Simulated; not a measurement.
# CrSiTe₃: what the fields show

```cif
data_structure
_symmetry_space_group_name_H-M 'P 1'
_symmetry_Int_Tables_number 1
_cell_length_a 6.8305
_cell_length_b 6.8305
_cell_length_c 21.7730
_cell_angle_alpha 90.000
_cell_angle_beta 90.000
_cell_angle_gamma 120.000
_cell_volume 879.75
loop_
_atom_site_label
_atom_site_type_symbol
_atom_site_fract_x
_atom_site_fract_y
_atom_site_fract_z
_atom_site_occupancy
Te1 Te 0.35834 0.36022 0.92047 1
Te2 Te 0.69168 0.02689 0.58714 1
Te3 Te 0.02501 0.69355 0.25381 1
Te4 Te 0.63978 0.99812 0.92047 1
Te5 Te 0.97311 0.66479 0.58714 1
Te6 Te 0.30645 0.33146 0.25381 1
Te7 Te 0.00188 0.64166 0.92047 1
Te8 Te 0.33521 0.30832 0.58714 1
Te9 Te 0.66854 0.97499 0.25381 1
Te10 Te 0.33146 0.02501 0.74619 1
Te11 Te 0.66479 0.69168 0.41286 1
Te12 Te 0.99812 0.35834 0.07953 1
Te13 Te 0.69355 0.66854 0.74619 1
Te14 Te 0.02689 0.33521 0.41286 1
Te15 Te 0.36022 0.00188 0.07953 1
Te16 Te 0.97499 0.30645 0.74619 1
Te17 Te 0.30832 0.97311 0.41286 1
Te18 Te 0.64166 0.63978 0.07953 1
Cr1 Cr 0.66667 0.33333 0.66715 1
Cr2 Cr 0.00000 0.00000 0.33381 1
Cr3 Cr 0.33333 0.66667 0.00048 1
Cr4 Cr 0.66667 0.33333 0.99952 1
Cr5 Cr 0.00000 0.00000 0.66619 1
Cr6 Cr 0.33333 0.66667 0.33285 1
Si1 Si 0.00000 0.00000 0.94780 1
Si2 Si 0.33333 0.66667 0.61446 1
Si3 Si 0.66667 0.33333 0.28113 1
Si4 Si 0.33333 0.66667 0.71887 1
Si5 Si 0.66667 0.33333 0.38554 1
Si6 Si 0.00000 0.00000 0.05220 1
```

Space group R-3; a cell that goes back to a database of computed crystals (as listed there, or changed since), not necessarily the ambient phase; not relaxed (largest force 0.3 eV/Å); computed pressure about −2 GPa in this cell; spin-polarised.

These are results of an electronic-structure code, Kohn-Sham DFT of a periodic cell, PBEsol, built-in PAW, not measurements.

Core electrons are frozen (PAW), and the valence fields are smoothed inside the atomic spheres.

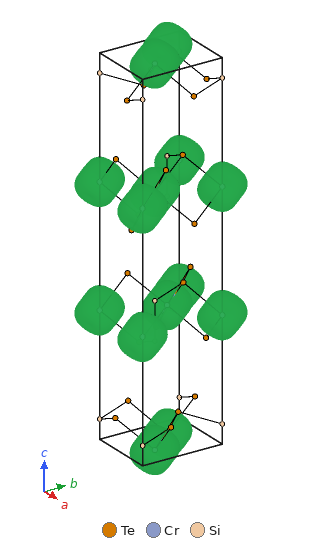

Figure 1. Isosurface of the spin density (up minus down) at +0.04 e/Å³ (green), seen slightly off an axis. Sticks mark near contacts.

Question: Which atoms carry the moments, and with what signs?

Answer: The largest spin moments sit on Cr: +3.1 μB (×6) in one cell of 30 atoms, with smaller moments on other sites: Te (up to −0.07 μB): parallel moments (a ferromagnetic arrangement) in this solution. The cell of the calculation (10 atoms) carries 6.0 μB of net spin moment.

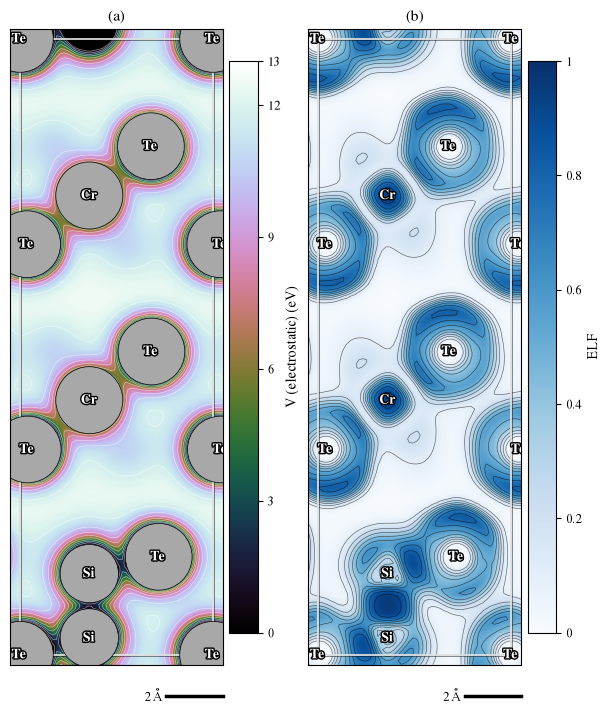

Figure 2. (a) electrostatic potential (local pseudopotential plus Hartree) felt by an electron; (b) electron localisation function on the (010) plane of the conventional cell. Grey discs cover the atomic cores in the potential map.

Question: Interpret the plot.

Answer:
- The section cuts through Te, Cr and Si sites.
- Si–Si (2.27 Å): the ELF peaks at about 0.95 between the atoms, as expected for a shared electron pair.
- Si–Te (2.53 Å): the ELF peaks at about 0.90 between the atoms (a shared electron pair).
- Cr–Te (2.79 Å): the ELF peaks at about 0.75 between the atoms.
- The features right at Cr lie inside the PAW spheres, where the map follows smoothed inner orbitals and isn't to be read closely.
- Outside the cores the potential energy rises away from the atoms and is highest about 2.8 Å from the nearest atoms; its zero is arbitrary.

Question: Does the calculation make it a metal, or give it a gap?

Answer: It is gapped, with a Kohn–Sham gap of 0.50 eV at the computed k-points (the band edges may lie off the mesh, which would make the gap smaller).

The PBEsol single point behind this (10 atoms in its input) needed 20 s of wall time on 4 threads of Intel Xeon 6975P-C (Granite Rapids), with a peak memory of 1.5 GiB. Command: `dft run input.yaml --threads 4 --pin off --max-ram 11264MiB --backend cpu --events-out ev --progress --plain --runs-dir out`. The host was shared, so the time is rough. The program was a development build.
